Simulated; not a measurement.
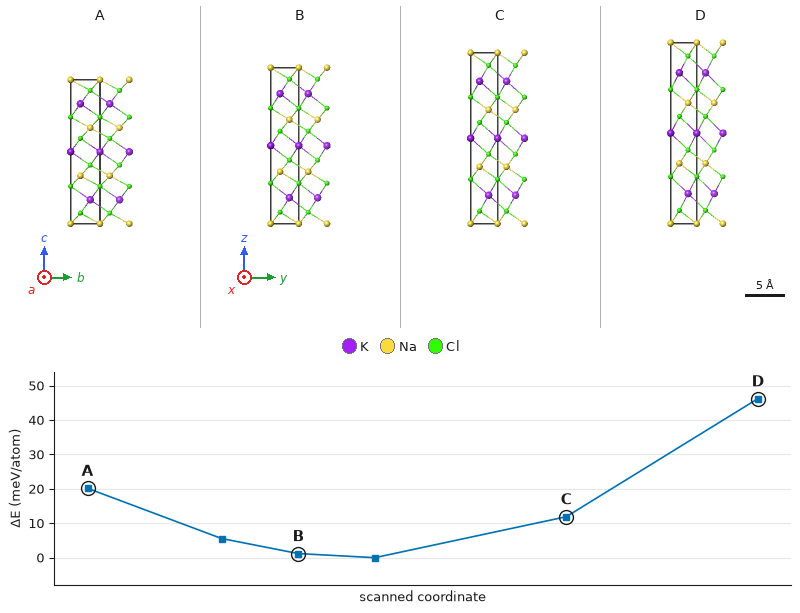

Frames of a one-coordinate scan of solid KNaCl2 (R-3m). x, y and z are the Cartesian axes of the input. Style: ball-and-stick. Shown: the conventional cell (3 times the calculation's cell), repeated 2 × 2 × 1 with one cell outlined, along the a axis. Lengths and directions refer to the drawn axes.

These are results of DFT PBE, scalar-relativistic, plane waves, PAW, not measurements. Settings: plane-wave cutoff 420 eV; k-point mesh 9 × 9 × 9; occupations gaussian; smearing width 0.05 eV; no spin polarisation. Energies (free energies at the smearing named) are counted from the cell as listed in its source, which wasn't relaxed.

What is being scanned?

Answer. The ratio of the cell's length along z to its lengths across, counted as 1 for the reference, is changed at fixed volume (a c/a path), with the atoms kept at their fractional coordinates. In the frames the relative ratio is 0.85 (A), 0.96 (B), 1.10 (C), 1.20 (D). The lowest computed point lies at the relative ratio 1.00 (0.0 meV/atom). The end points stand at 20.2 meV/atom (0.85) and 46.2 meV/atom (1.20). The unrelaxed reference is under a pressure of 1.1 GPa. The distortion keeps the space group R-3m. At the relative ratio 1.20 the cell of the drawing goes a 4.173 → 3.927 Å, b 4.173 → 3.927 Å, c 20.848 → 23.543 Å.

Run times: 6 of the runs behind this (PBE single point; inputs of 4 atoms) took 7.1 to 8.2 s of wall time each (median 7.2 s), on one thread (processor not recorded). The program was a development build.
